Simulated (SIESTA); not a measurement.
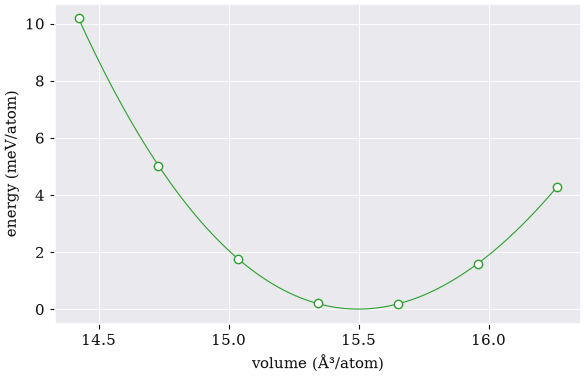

The figure shows the energy against volume.

How it was computed, with SIESTA 5.4.2: DFT in numerical atomic orbitals with pseudopotentials, no spin polarisation; energies at scaled volumes of the given cell, shape and fractions fixed, counted from the fit's minimum, third-order Birch-Murnaghan fit. Level: PBEsol.

**For which of these solids was it computed?**
A. NaF, Fm-3m (No. 225)
B. Li₂S, Fm-3m (No. 225)
C. MoS₂, R3m (No. 160)

B, Li₂S: energy from 0.19 meV/atom to 10.18 meV/atom, V0 15.5 Å³/atom, B0 39.1 GPa. The others give: NaF, energy from 0.04 meV/atom to 9.79 meV/atom, V0 12.3 Å³/atom, B0 51.4 GPa; MoS₂, energy from 0.01 meV/atom to 63.57 meV/atom, V0 18.1 Å³/atom, B0 154 GPa.

For Li₂S, limits of the calculation: mulliken charges of long orbitals.

For MoS₂, limits of the calculation: mulliken charges of long orbitals; the atomic fractions, and in a volume scan the shape, are frozen while scaling, which makes layered, chain and framework solids too stiff.

For NaF, limits of the calculation: mulliken charges of long orbitals.

Cost: 3 timed runs behind this (PBEsol equation of state; inputs of 2 to 3 atoms) needed 3.2 to 37 min of wall time each, on one thread of various Arm Neoverse and Intel Xeon processors. The hosts were shared with other jobs.
